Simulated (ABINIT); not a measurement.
## Optical-spectrum calculation of CaHg (part 2 of 2)

The same run, continued: CaHg (Pm-3m, 2 atoms in the cell); Kohn-Sham DFT of a periodic cell, LDA, spin-orbit coupling, HGH LDA, no spin polarisation (ABINIT 10.8.3); cutoff 380.96 eV, 12×12×12 k-mesh, cold smearing of 0.136 eV. The structure derives from a Materials Project entry.

Geometry of the input (Å; fractional positions):
```
3.7547  0.0000  0.0000
0.0000  3.7547  0.0000
0.0000  0.0000  3.7547
Hg 0.5000  0.5000  0.5000
Ca 0.0000  0.0000  0.0000
```

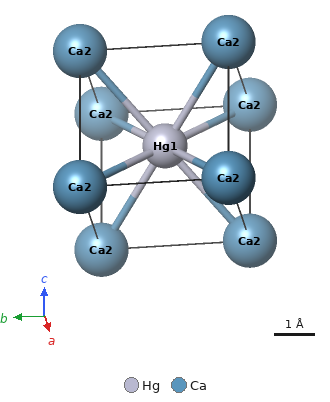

*The input geometry (ball-and-stick view of the cell of the calculation, seen at an oblique angle; atoms are numbered from 1 in the order of the input). An atom can appear more than once, as a periodic image.*

### Log, continued
```
--- !ResultsGS
iteration_state: {dtset: 1, }
comment   : Summary of ground state results
lattice_vectors:
- [  7.0952690,   0.0000000,   0.0000000, ]
- [  0.0000000,   7.0952690,   0.0000000, ]
- [  0.0000000,   0.0000000,   7.0952690, ]
lattice_lengths: [   7.09527,    7.09527,    7.09527, ]
lattice_angles: [ 90.000,  90.000,  90.000, ] # degrees, (23, 13, 12)
lattice_volume:   3.5719601E+02
convergence: {deltae: -9.970E-14, res2:  1.378E-13, residm:  2.409E-04, diffor: null, }
etotal    :  -1.94342582E+00
entropy   :   0.00000000E+00
fermie    :   7.46260772E-02
cartesian_stress_tensor: # hartree/bohr^3
- [  3.62248078E-04,   0.00000000E+00,   0.00000000E+00, ]
- [  0.00000000E+00,   3.62248078E-04,   0.00000000E+00, ]
- [  0.00000000E+00,   0.00000000E+00,   3.62248078E-04, ]
pressure_GPa:  -1.0658E+01
xred      :
- [  5.0000E-01,   5.0000E-01,   5.0000E-01, Hg]
- [  0.0000E+00,   0.0000E+00,   0.0000E+00, Ca]
cartesian_forces: # hartree/bohr
- [ -0.00000000E+00,  -0.00000000E+00,  -0.00000000E+00, ]
- [ -0.00000000E+00,  -0.00000000E+00,  -0.00000000E+00, ]
force_length_stats: {min:   0.00000000E+00, max:   0.00000000E+00, mean:   0.00000000E+00, }
...

 Integrated electronic density in atomic spheres:
 ------------------------------------------------
 Atom  Sphere_radius  Integrated_density
    1        2.00000          0.50738964
    2        2.00000          0.26121805
================================================================================

 ----iterations are completed or convergence reached----

 Mean square residual over all n,k,spin=   17.778E-07; max=  24.087E-05
 reduced coordinates (array xred) for    2 atoms
       0.500000000000      0.500000000000      0.500000000000
       0.000000000000      0.000000000000      0.000000000000
 rms dE/dt=  0.0000E+00; max dE/dt=  0.0000E+00; dE/dt below (all hartree)
    1       0.000000000000      0.000000000000      0.000000000000
    2       0.000000000000      0.000000000000      0.000000000000

 cartesian coordinates (angstrom) at end:
    1      1.87732734000000     1.87732734000000     1.87732734000000
    2      0.00000000000000     0.00000000000000     0.00000000000000

 cartesian forces (hartree/bohr) at end:
    1     -0.00000000000000    -0.00000000000000    -0.00000000000000
    2     -0.00000000000000    -0.00000000000000    -0.00000000000000
 frms,max,avg= 0.0000000E+00 0.0000000E+00   0.000E+00  0.000E+00  0.000E+00 h/b

 cartesian forces (eV/Angstrom) at end:
    1     -0.00000000000000    -0.00000000000000    -0.00000000000000
    2     -0.00000000000000    -0.00000000000000    -0.00000000000000
 frms,max,avg= 0.0000000E+00 0.0000000E+00   0.000E+00  0.000E+00  0.000E+00 e/A
 length scales=  1.000000000000  1.000000000000  1.000000000000 bohr
              =  0.529177210544  0.529177210544  0.529177210544 angstroms
 Fermi (or HOMO) energy (hartree) =   0.07463   Average Vxc (hartree)=  -0.26127
 Eigenvalues (hartree) for nkpt=  56  k points:
 kpt#   1, nband= 12, wtk=  0.00463, kpt=  0.0417  0.0417  0.0417 (reduced coord)
  -0.17720   -0.17720    0.12955    0.12955    0.13029    0.13029    0.19850    0.19850
   0.20760    0.20760    0.20762    0.20762
      occupation numbers for kpt#   1
   1.00000    1.00000    0.00000    0.00000    0.00000    0.00000    0.00000    0.00000
   0.00000    0.00000    0.00000    0.00000
 prteigrs : prtvol=0 or 1, do not print more k-points.

--- !EnergyTerms
iteration_state     : {dtset: 1, }
comment             : Components of total free energy in Hartree
kinetic             :  1.22599586551359E+00
hartree             :  3.03310719997412E-02
xc                  : -8.34882839663651E-01
Ewald energy        : -2.05163943900096E+00
psp_core            : -4.70081443848343E-03
local_psp           :  5.38906185871226E-02
non_local_psp       : -3.62360855234336E-01
internal            : -1.94336639223698E+00
'-kT*entropy'       : -5.94247079289175E-05
total_energy        : -1.94342581694491E+00
total_energy_eV     : -5.28833105452990E+01
band_energy         : -1.08290940895573E-01
...

 Cartesian components of stress tensor (hartree/bohr^3)
  sigma(1 1)=  3.62248078E-04  sigma(3 2)=  0.00000000E+00
  sigma(2 2)=  3.62248078E-04  sigma(3 1)=  0.00000000E+00
  sigma(3 3)=  3.62248078E-04  sigma(2 1)=  0.00000000E+00

-Cartesian components of stress tensor (GPa)         [Pressure= -1.0658E+01 GPa]
- sigma(1 1)=  1.06577064E+01  sigma(3 2)=  0.00000000E+00
- sigma(2 2)=  1.06577064E+01  sigma(3 1)=  0.00000000E+00
- sigma(3 3)=  1.06577064E+01  sigma(2 1)=  0.00000000E+00

================================================================================
== DATASET  2 ==================================================================

--- !DatasetInfo
iteration_state: {dtset: 2, }
dimensions: {natom: 2, nkpt: 56, mband: 24, nsppol: 1, nspinor: 2, nspden: 1, mpw: 912, }
cutoff_energies: {ecut:  14.0, pawecutdg:  -1.0, }
electrons: {nelect:   4.00000000E+00, charge:   0.00000000E+00, occopt:   4.00000000E+00, tsmear:   4.99790782E-03, }
meta: {optdriver: 0, ionmov: 0, optcell: 0, iscf: -3, paral_kgb: 0, }
...

 mkfilename : getden/=0, take file _DEN from output of DATASET   1.

 Exchange-correlation functional for the present dataset will be:
  LDA: Perdew-Wang 92 LSD fit to Ceperley-Alder data - ixc=7
  J.P.Perdew and Y.Wang, PRB 45, 13244 (1992)

 Real(R)+Recip(G) space primitive vectors, cartesian coordinates (Bohr,Bohr^-1):
 R(1)=  7.0952690  0.0000000  0.0000000  G(1)=  0.1409390  0.0000000  0.0000000
 R(2)=  0.0000000  7.0952690  0.0000000  G(2)=  0.0000000  0.1409390  0.0000000
 R(3)=  0.0000000  0.0000000  7.0952690  G(3)=  0.0000000  0.0000000  0.1409390
 Unit cell volume ucvol=  3.5719601E+02 bohr^3
 Angles (23,13,12)=  9.00000000E+01  9.00000000E+01  9.00000000E+01 degrees

 getcut: wavevector=  0.0000  0.0000  0.0000  ngfft=  24  24  24
         ecut(hartree)=     14.000   => boxcut(ratio)=   2.00823
--------------------------------------------------------------------------------

================================================================================

--- !BeginCycle
iteration_state: {dtset: 2, }
solver: {iscf: -3, nstep: 120, nline: 4, wfoptalg: 0, }
tolerances: {tolwfr: 1.00E-12, }
...

     iter   Etot(hartree)      deltaE(h)  residm     vres2
 Non-SCF case, kpt    1 (  0.04167  0.04167  0.04167), residuals and eigenvalues=
  4.06E-13  9.59E-13  3.38E-13  4.30E-13  3.03E-13  5.94E-13  3.18E-13  5.02E-13
  2.15E-13  7.06E-13  3.30E-13  7.54E-13  2.39E-13  3.75E-13  2.46E-13  5.95E-13
  4.89E-13  4.70E-13  9.85E-13  9.76E-13  5.97E-10  1.14E-09  2.79E-10  2.24E-09
 -1.7720E-01 -1.7720E-01  1.2955E-01  1.2955E-01  1.3029E-01  1.3029E-01
  1.9850E-01  1.9850E-01  2.0760E-01  2.0760E-01  2.0762E-01  2.0762E-01
  2.3516E-01  2.3516E-01  2.7335E-01  2.7335E-01  2.7768E-01  2.7768E-01
  3.7737E-01  3.7737E-01  4.7915E-01  4.7915E-01  4.8000E-01  4.8000E-01
 prteigrs : prtvol=0 or 1, do not print more k-points.

--- !ResultsGS
iteration_state: {dtset: 2, }
comment   : Summary of ground state results
lattice_vectors:
- [  7.0952690,   0.0000000,   0.0000000, ]
- [  0.0000000,   7.0952690,   0.0000000, ]
- [  0.0000000,   0.0000000,   7.0952690, ]
lattice_lengths: [   7.09527,    7.09527,    7.09527, ]
lattice_angles: [ 90.000,  90.000,  90.000, ] # degrees, (23, 13, 12)
lattice_volume:   3.5719601E+02
convergence: {deltae:  0.000E+00, res2:  0.000E+00, residm:  9.992E-13, diffor:  0.000E+00, }
etotal    :  -1.94342582E+00
entropy   :   0.00000000E+00
fermie    :   7.46260777E-02
cartesian_stress_tensor: null
pressure_GPa: null
xred      :
- [  5.0000E-01,   5.0000E-01,   5.0000E-01, Hg]
- [  0.0000E+00,   0.0000E+00,   0.0000E+00, Ca]
cartesian_forces: null
force_length_stats: {min: null, max: null, mean: null, }
...

 Integrated electronic density in atomic spheres:
 ------------------------------------------------
 Atom  Sphere_radius  Integrated_density
    1        2.00000          0.50738963
    2        2.00000          0.26121808
================================================================================

 ----iterations are completed or convergence reached----

 Mean square residual over all n,k,spin=   53.175E-14; max=  99.923E-14
 reduced coordinates (array xred) for    2 atoms
       0.500000000000      0.500000000000      0.500000000000
       0.000000000000      0.000000000000      0.000000000000

 cartesian coordinates (angstrom) at end:
    1      1.87732734000000     1.87732734000000     1.87732734000000
    2      0.00000000000000     0.00000000000000     0.00000000000000
 length scales=  1.000000000000  1.000000000000  1.000000000000 bohr
              =  0.529177210544  0.529177210544  0.529177210544 angstroms
 Eigenvalues (hartree) for nkpt=  56  k points:
 kpt#   1, nband= 24, wtk=  0.00463, kpt=  0.0417  0.0417  0.0417 (reduced coord)
  -0.17720   -0.17720    0.12955    0.12955    0.13029    0.13029    0.19850    0.19850
   0.20760    0.20760    0.20762    0.20762    0.23516    0.23516    0.27335    0.27335
   0.27768    0.27768    0.37737    0.37737    0.47915    0.47915    0.48000    0.48000
      occupation numbers for kpt#   1
   1.00000    1.00000    0.00000    0.00000    0.00000    0.00000    0.00000    0.00000
   0.00000    0.00000    0.00000    0.00000    0.00000    0.00000    0.00000    0.00000
   0.00000    0.00000    0.00000    0.00000    0.00000    0.00000    0.00000    0.00000
 prteigrs : prtvol=0 or 1, do not print more k-points.

--- !EnergyTerms
iteration_state     : {dtset: 2, }
comment             : Components of total free energy in Hartree
kinetic             :  1.22599568297992E+00
hartree             :  3.03310719997412E-02
xc                  : -8.34882839663651E-01
Ewald energy        : -2.05163943900096E+00
psp_core            : -4.70081443848343E-03
local_psp           :  5.38906185871226E-02
non_local_psp       : -3.62360583509740E-01
internal            : -1.94336630304606E+00
'-kT*entropy'       : -5.94247120615704E-05
total_energy        : -1.94342572775812E+00
...

--- !EnergyTermsDC
iteration_state     : {dtset: 2, }
comment             : '"Double-counting" decomposition of free energy'
band_energy         : -1.08290940238117E-01
Ewald energy        : -2.05163943900096E+00
psp_core            : -4.70081443848343E-03
xc_dc               :  2.21264801445769E-01
internal            : -1.94336639223179E+00
'-kT*entropy'       : -5.94247120615704E-05
total_energy_dc     : -1.94342581694385E+00
...

================================================================================
== DATASET  3 ==================================================================

--- !DatasetInfo
iteration_state: {dtset: 3, }
dimensions: {natom: 2, nkpt: 56, mband: 20, nsppol: 1, nspinor: 2, nspden: 1, mpw: 912, }
cutoff_energies: {ecut:  14.0, pawecutdg:  -1.0, }
electrons: {nelect:   4.00000000E+00, charge:   0.00000000E+00, occopt:   4.00000000E+00, tsmear:   4.99790782E-03, }
meta: {optdriver: 8, wfk_task: 7, }
...

 mkfilename : getwfk/=0, take file _WFK from output of DATASET   2.

 Exchange-correlation functional for the present dataset will be:
  LDA: Perdew-Wang 92 LSD fit to Ceperley-Alder data - ixc=7
  J.P.Perdew and Y.Wang, PRB 45, 13244 (1992)

--------------------------------------------------------------------------------

 Computation of velocity matrix elements (DDK)

 Parameters extracted from the Abinit header:
    ecut:     14.0
    nkpt:    1728
    mband:   24
    nsppol:  1
    nspinor: 2
    useylm:  0
    inclvkb: 2
    bmin: 1, bmax: 24
    Computing diagonal and off-diagonal matrix elements
    Between band index bmin: 1, bmax: 24

== END DATASET(S) ==============================================================
================================================================================

 -outvars: echo values of variables after computation  --------
            acell      1.0000000000E+00  1.0000000000E+00  1.0000000000E+00 Bohr
           etotal1    -1.9434258169E+00
           etotal2    -1.9434258169E+00
           etotal3     0.0000000000E+00
            fcart1    -0.0000000000E+00 -0.0000000000E+00 -0.0000000000E+00
                      -0.0000000000E+00 -0.0000000000E+00 -0.0000000000E+00
            fcart3     0.0000000000E+00  0.0000000000E+00  0.0000000000E+00
                       0.0000000000E+00  0.0000000000E+00  0.0000000000E+00
            rprim      7.0952690426E+00  0.0000000000E+00  0.0000000000E+00
                       0.0000000000E+00  7.0952690426E+00  0.0000000000E+00
                       0.0000000000E+00  0.0000000000E+00  7.0952690426E+00
           strten1     3.6224807838E-04  3.6224807838E-04  3.6224807838E-04
                       0.0000000000E+00  0.0000000000E+00  0.0000000000E+00
           strten3     0.0000000000E+00  0.0000000000E+00  0.0000000000E+00
                       0.0000000000E+00  0.0000000000E+00  0.0000000000E+00
           xangst      1.8773273400E+00  1.8773273400E+00  1.8773273400E+00
                       0.0000000000E+00  0.0000000000E+00  0.0000000000E+00
             xred      5.0000000000E-01  5.0000000000E-01  5.0000000000E-01
                       0.0000000000E+00  0.0000000000E+00  0.0000000000E+00
 Calculation completed.
```

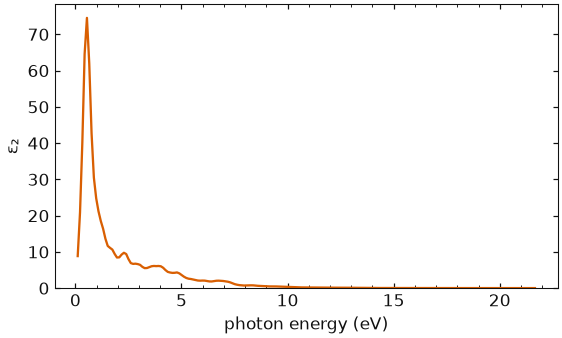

*Imaginary part of the dielectric function (first component that the program prints).*

The highest peak, 74.5, lies at 0.54 eV.

### Summary

- outcome: converged
- space group (tolerance 0.01 Å): Pm-3m (221)
- electrons treated: 4
- free energy: −52.8833 eV
- Fermi energy: 2.031 eV
- pressure: −10.66 GPa
- largest force (length of the vector): under 0.001 eV/Å
- wall time: 3.4 min
- peak memory: 1.3 GiB

### Notes

Points of doubt noted for this run: cutoff too low for stress; no intraband term. The cell is under a tension of 10.7 GPa at this level, so it is not at its volume of zero pressure.
